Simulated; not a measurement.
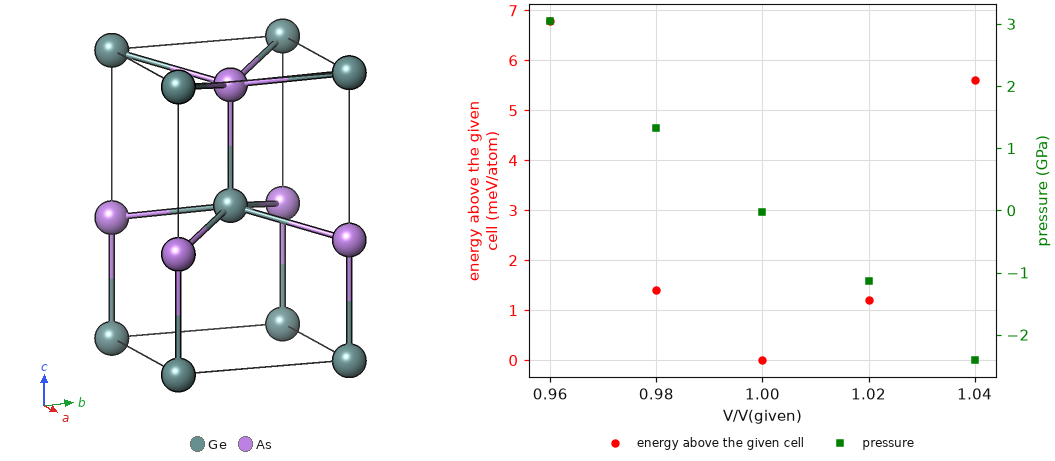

The picture above shows the energy above the given cell and pressure against V/V(given) for GeAs, space group I4mm (No. 107). The conventional cell is drawn beside the plot.

Cell as given: a = 3.947 Å, b = 3.947 Å, c = 3.947 Å, α = 124.33°, β = 124.33°, γ = 82.66°; 2 atoms.

Calculation: plane-wave density functional theory, PAW datasets, Gaussian smearing 0.05 eV: equation of state, the given zero-pressure cell scaled in volume with shape and atoms relaxed (as far as symmetry leaves them free). Level: r2SCAN with D4, no spin polarisation. The state reached is without moments.

- exact exchange fraction: 0
- fraction rule: fixed
- exchange screening: 0 1/Å
- wave cutoff: 500 eV
- k mesh: 8×8×8

V(given) is 20.14 Å³/atom.

At which V/V(given) is the energy above the given cell least?

Answer. The lowest computed point is at V/V(given) 1.00 (0.00 meV/atom).

Read off the course of the pressure.

Answer. It falls from 3.04 GPa at V/V(given) 0.96 to −2.41 GPa at 1.04, and changes sign near 1.00.

The computed values:

```tsv
V/V(given)	energy above the given cell (meV/atom)	pressure (GPa)
0.96	6.78	3.04
0.98	1.40	1.33
1.00	0.00	-0.03
1.02	1.21	-1.14
1.04	5.61	-2.41
```

Timing: 5 of the runs behind this (inputs of 2 atoms) took 8.9 to 12 s of wall time each (median 11 s), on 4 threads of Arm Neoverse V2. Launch command: `dft run input.yaml --threads 4 --pin off --max-ram 8192MiB --backend cpu --events-out ev --progress --plain --runs-dir out`. The hosts were shared, so the times are rough. The program was a development build.
